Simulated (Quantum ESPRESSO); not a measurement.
**Energy of FeO along an even scaling of the cell**

System: FeO (R-3m, 2 atoms in the cell).
Method: Kohn-Sham DFT of a periodic cell, LDA, GBRV 1.5 LDA, spin-polarised (Quantum ESPRESSO 7.5).

The 7 runs differ only in the geometry, by an even scaling of the cell at fixed fractional positions. The structure derives from an entry of the Crystallography Open Database.

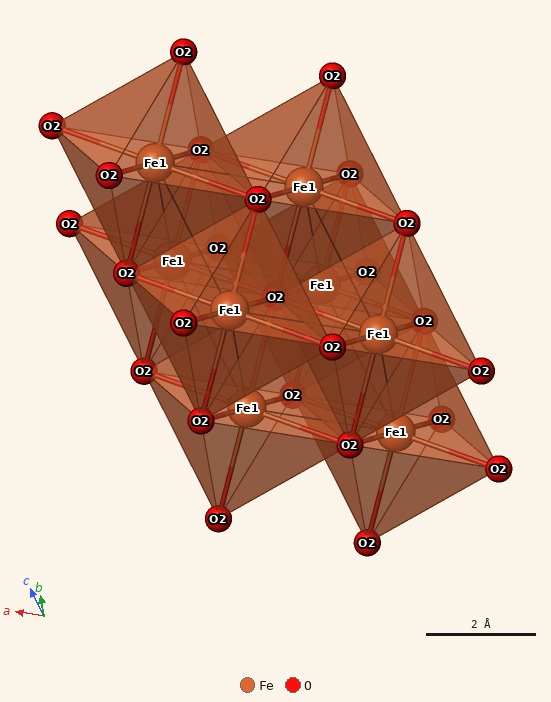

Figure 1. The structure of run 4 (polyhedral view of the reduced cell, seen at an oblique angle; polyhedra are completed across the faces of the cell; atoms are numbered from 1 in the order of the input).

## Input of run 4
```
&CONTROL
  calculation = 'scf'
  prefix = 'pwscf'
  outdir = './tmp'
  pseudo_dir = './pseudo'
  tstress = .true.
  disk_io = 'nowf'
/
&SYSTEM
  ibrav = 0
  nat = 2
  ntyp = 2
  ecutwfc = 56
  ecutrho = 448
  nbnd = 21
  occupations = 'smearing'
  smearing = 'fd'
  degauss = 0.00367493
  nspin = 2
  starting_magnetization(1) = 0.1875
  starting_magnetization(2) = 0
/
&ELECTRONS
  conv_thr = 4d-10
  electron_maxstep = 120
  mixing_beta = 0.3
/
ATOMIC_SPECIES
Fe    55.8450 fe_lda_v1.5.uspp.F.UPF
O     15.9990 o_lda_v1.2.uspp.F.UPF
CELL_PARAMETERS angstrom
   1.5188209023    0.8768916568    2.5195772846
  -1.5188209023    0.8768916568    2.5195772846
   0.0000000000   -1.7537833136    2.5195772846
ATOMIC_POSITIONS crystal
Fe     0.0000000000    0.0000000000    0.0000000000
O      0.5000000000    0.5000000000    0.5000000000
K_POINTS automatic
11 11 11 0 0 0
```

Command:
```bash
OMP_NUM_THREADS=1 mpirun -n 2 pw.x -nk 2 -in pw.in > pw.out
```

Lattice vectors (Å) and fractional positions of run 4:
```
   1.518821    0.876892    2.519577
  -1.518821    0.876892    2.519577
   0.000000   -1.753783    2.519577
Fe  0.000000  0.000000  0.000000
O   0.500000  0.500000  0.500000
```

Run 3 differs from it as follows:
```diff
-   1.5188209023    0.8768916568    2.5195772846
-  -1.5188209023    0.8768916568    2.5195772846
-   0.0000000000   -1.7537833136    2.5195772846
+   1.5086271663    0.8710063006    2.5026668604
+  -1.5086271663    0.8710063006    2.5026668604
+   0.0000000000   -1.7420126011    2.5026668604
```

## Results, with one run withheld

```csv
run,volume per atom (Å³),"free energy per atom, from the lowest run given (meV)",pressure (GPa)
1,9.463,0.00,−5.25
2,9.664,8.97,−9.36
3,9.866,?,?
4,10.067,41.10,−16.32
5,10.268,63.22,−19.21
6,10.470,88.81,−21.78
7,10.671,117.44,−24.06
```

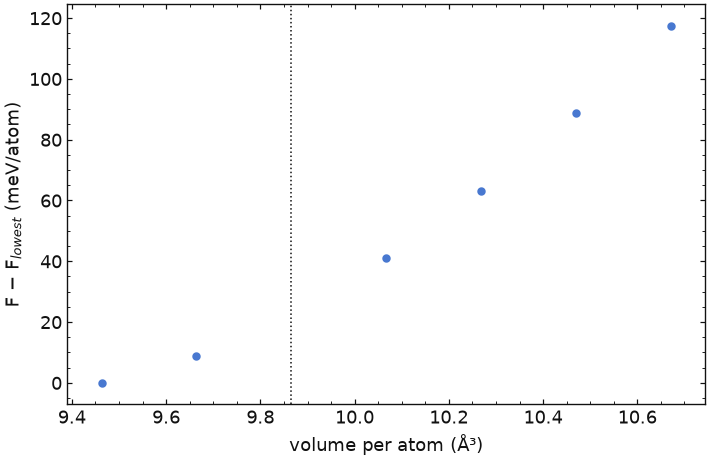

Figure 2. Free energy per atom of the runs given; the dotted line marks run 3.

Estimate the energy of run 3 from the others.

A cubic polynomial in V^(−2/3) (the Birch–Murnaghan form), fitted to the 6 runs given, misses them by at most 0.03 meV per atom. With x = V^(−2/3) − 0.21423 Å⁻², it reads F = 42.946 − 7224.4 x + 2.7791e+05 x² + 2.2432e+05 x³ (meV per atom). At run 3 it gives 22.90 meV per atom, and the run itself gives 22.84. The slope of the fit gives a pressure −dF/dV of −12.85 GPa there, and the run prints −13.03 GPa. The two needn't agree exactly: the fit is approximate, and the printed stress carries an error of its own. The fit has no minimum inside this range.

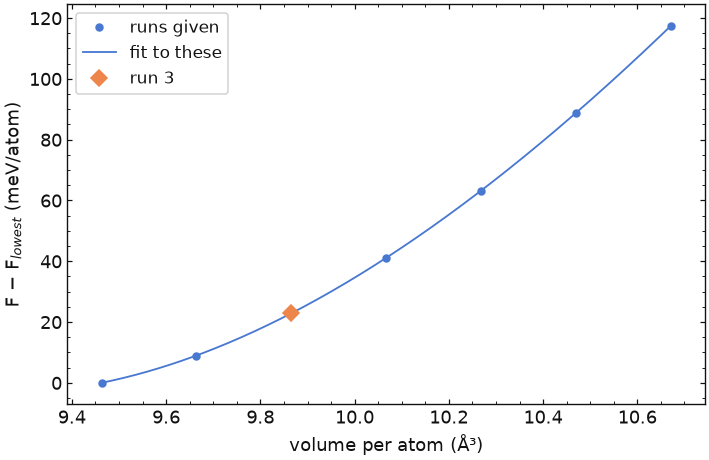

Figure 3. The fit and the withheld run.

## Some lines of the output (run 3)
```
[...]
     total energy              =    -282.55905157 Ry
     total energy              =    -282.56420364 Ry
     total energy              =    -282.56671048 Ry
     total energy              =    -282.56681659 Ry
     total energy              =    -282.56684927 Ry
     total energy              =    -282.56685250 Ry
     total energy              =    -282.56685275 Ry
     total energy              =    -282.56685287 Ry
     total energy              =    -282.56685289 Ry
     the Fermi energy is    14.3036 ev
!    total energy              =    -282.56685289 Ry
     The total energy is F=E-TS. E is the sum of the following terms:
     Computing stress (Cartesian axis) and pressure
          total   stress  (Ry/bohr**3)                   (kbar)     P=     -130.27
```

Time and hardware: 7 timed runs behind this (LDA single point; inputs of 2 atoms) took 74 to 96 s of wall time each (median 82 s), on 2 MPI ranks of Intel Xeon Platinum 8375C (Ice Lake). The hosts were shared, so the times are rough.
